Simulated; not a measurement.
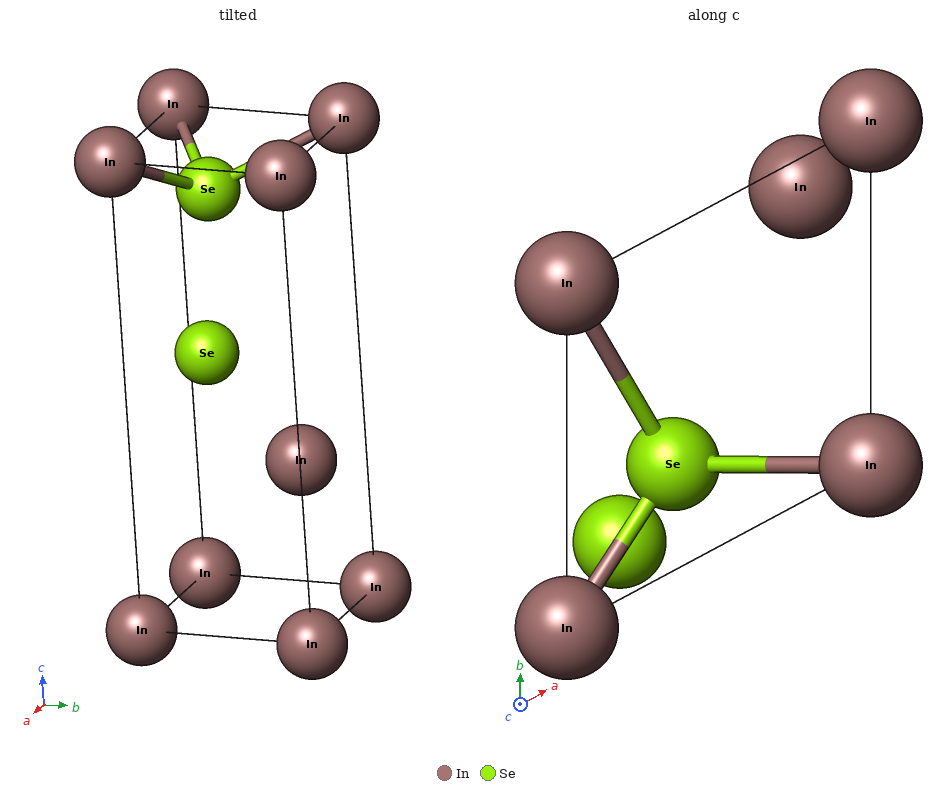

Crystal structure, ball-and-stick style, seen slightly off an axis and along the c axis. The unit cell is drawn as a box.

InSe, a = 4.00 Å, b = 4.00 Å, c = 8.63 Å, α = 76.60°, β = 76.60°, γ = 60.00°.

Computed with DFT r2SCAN, scalar-relativistic, plane waves, PAW. Settings: a kinetic-energy cutoff of 500 eV, k-points about 0.15 Å⁻¹ apart, Gaussian smearing of 0.05 eV, no spin polarisation.

What is the band gap, if any?

A semiconductor at this level, with a gap of 0.36 eV on the k-mesh (the true edges may lie between mesh points, so the gap can be somewhat smaller).

Give the pressure and its sign.

The computed pressure is 9.8 GPa (compressed: it would expand). The stress isn't hydrostatic: its largest component is 16.0 GPa in size.

Source of the structure: an entry, possibly a prediction, of the Crystallography Open Database. The cell was then strained or its atoms displaced on purpose. A calculation with the program used it as input.

At this level of theory the cell isn't at rest (compressed, at 10 GPa and force components up to 5.2 eV/Å), so its distances can differ from those at equilibrium, the more so the softer the solid.

Cost: the r2SCAN single point behind this (4 atoms in its input) took 4.4 min of wall time on 2 threads of virtual AMD Turin (Zen 5), with a peak memory of 3.1 GiB. Command: `dft run input.yaml --threads 2 --pin off --max-ram 5120MiB --backend cpu --events-out ev --progress --plain --runs-dir out`. The host was shared with other jobs. The program was a development build.
